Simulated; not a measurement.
Consider LaSF.

Input file:

```
crystal:
  lattice:
    - [4.0538015242, 0.0, 0.0]
    - [0.0, 4.0538015242, 0.0]
    - [0.0, 0.0, 6.9737200844]
  atoms:
    - { symbol: La, position: [0.5, 0.0, 0.2298950909] }
    - { symbol: La, position: [0.0, 0.5, 0.7701049091] }
    - { symbol: S, position: [0.5, 0.0, 0.6588067667] }
    - { symbol: S, position: [0.0, 0.5, 0.3483630077] }
    - { symbol: F, position: [0.0, 0.0, 0.0] }
    - { symbol: F, position: [0.5, 0.5, 0.0] }
basis:
  ecutwfc: 500
  ecutrho_ratio: 4
kpoints:
  mp_grid: { grid: [6, 6, 4] }
hamiltonian:
  xc: r2scan
scf:
  occupations: { method: gaussian, width: 0.05 }
output:
  forces: true
  stress: true
  eigenvalues: true
  write_density: true
  write_potential: true
  elf: true
  volumetric_format: npy
```

Launched as:

```sh
dft run input.yaml --threads 4 --pin off --max-ram 8192MiB --backend cpu --events-out ev --progress --plain --runs-dir out
```

Below, planes, directions and counts refer to the conventional cell (a = 4.05 Å, b = 4.05 Å, c = 6.97 Å, α = 90.00°, β = 90.00°, γ = 90.00°).

Space group P4mm; started from the LaSF prototype; changed on purpose from its base cell (atom 3 (S) moved 0.05 A along z); not relaxed (largest force 0.3 eV/Å).

Method: DFT r2SCAN, scalar-relativistic, plane waves, PAW.

What can the converged valence pseudo-density and electron localisation function tell about the bonding?

La–F (2.58 Å): ρ is about 0.28 e/Å³ halfway, with its minimum of 0.24 e/Å³ about 1.4 Å from La; the ELF is about 0.15 at the midpoint: an ionic contact with no shared pair.
La–S (2.99 Å): ρ at the midpoint is about 0.24 e/Å³; the ELF peaks at about 0.90 in the valence shell of S, 0.9 Å from its nucleus, and drops to about 0.20 between the two atoms (a largely ionic contact).

Does the calculation give a band gap?

It is gapped, with a Kohn–Sham gap of 1.9 eV at the computed k-points (the band edges may lie off the mesh, which would make the gap smaller).

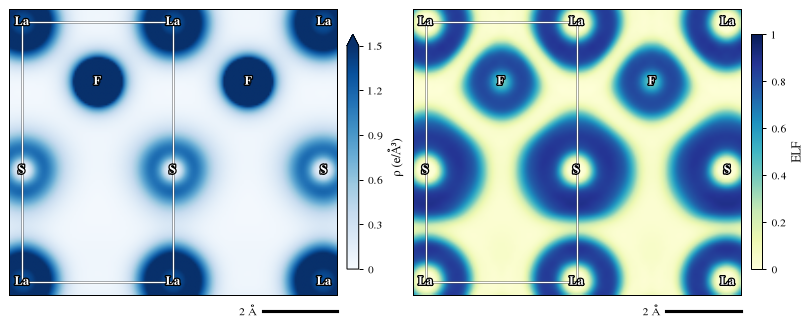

Computed valence pseudo-density and electron localisation function on the (100) plane of the conventional cell, in this order. 

Core electrons are frozen (PAW), and the valence fields are smoothed inside the atomic spheres.

Run time: the r2SCAN single point behind this (6 atoms in its input) needed 8.6 s of wall time on 4 threads of Arm Neoverse V1, with a peak memory of 0.61 GiB. The host was shared with other jobs. The program was a development build.
